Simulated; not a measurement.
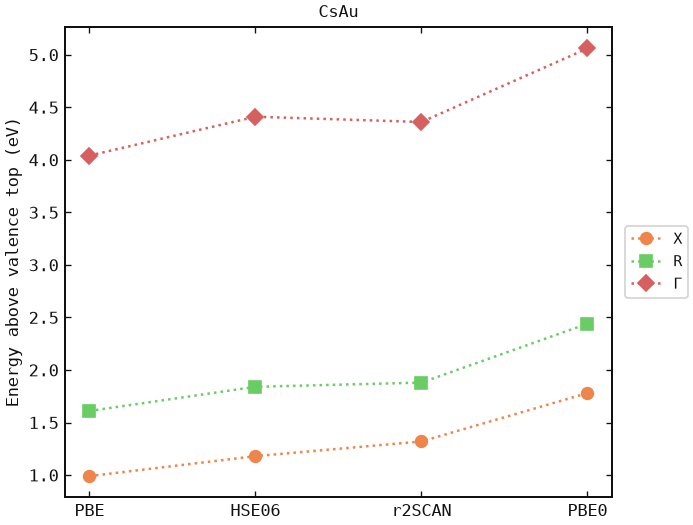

Lowest conduction level at each named k point, counted from the valence-band top at R, by several methods on one cell of CsCl-type CsAu, space group Pm-3m (No. 221), 2 atoms in the cell, relaxed with r2SCAN; cubic a = 4.277 Å. All runs are without spin-orbit coupling and carry no moments.

Q: Does HSE06 shift these levels rigidly from PBE?

A: The shifts are +0.19 eV at X, +0.23 eV at R and +0.37 eV at Γ, and at points that aren't plotted +0.32 eV (M): over the named points that both runs hold, a spread of 0.18 eV on a mean of 0.28 eV, so one shift doesn't describe them.

Q: How do the methods rank at X?

A: From low to high: PBE 0.99, HSE06 1.18, r2SCAN 1.32, PBE0 1.78 eV.

Q: Do the methods agree on which of these conduction levels is lowest?

A: Yes: all put it at X.

| method | program | X (eV) | R (eV) | Γ (eV) |
| --- | --- | --- | --- | --- |
| PBE | unnamed code | 0.99 | 1.61 | 4.04 |
| HSE06 | unnamed code | 1.18 | 1.84 | 4.41 |
| r2SCAN | unnamed code | 1.32 | 1.88 | 4.36 |
| PBE0 | unnamed code | 1.78 | 2.44 | 5.06 |

Settings. PBE: built-in PAW set, 6×6×6 k mesh, 420 eV cutoff, Fermi-Dirac smearing of 0.02 eV. HSE06: built-in PAW set, 4×4×4 k mesh, 420 eV cutoff, fixed occupations. r2SCAN: built-in PAW set, 6×6×6 k mesh, 500 eV cutoff, fixed occupations. PBE0: built-in PAW set, 4×4×4 k mesh, 420 eV cutoff, fixed occupations.

These are four of the 7 methods that were run on this cell. Spin-orbit coupling is left out, which matters for Au and Cs. HSE06, r2SCAN and PBE0: the PAW data sets were made with another functional. LDA, GGA and most meta-GGA functionals understate gaps. HSE06 and PBE0: the k mesh is thin for exact exchange.

Wall time of the runs with 2 atoms in the input: PBE single point, 0.91 s on 4 threads; r2SCAN single point, 2.1 s on 4 threads; HSE06 single point, 23 s on 4 threads; PBE0 single point, 31 s on 2 threads. They ran on Arm Neoverse V1 or Arm Neoverse V2. Launch command of the longest: `dft run input.yaml --threads 2 --pin off --max-ram 2211MiB --backend cpu --events-out ev --progress --plain --runs-dir out`. The times give a sense of scale, and aren't a controlled comparison. The hosts were shared with other jobs. The program was a development build.
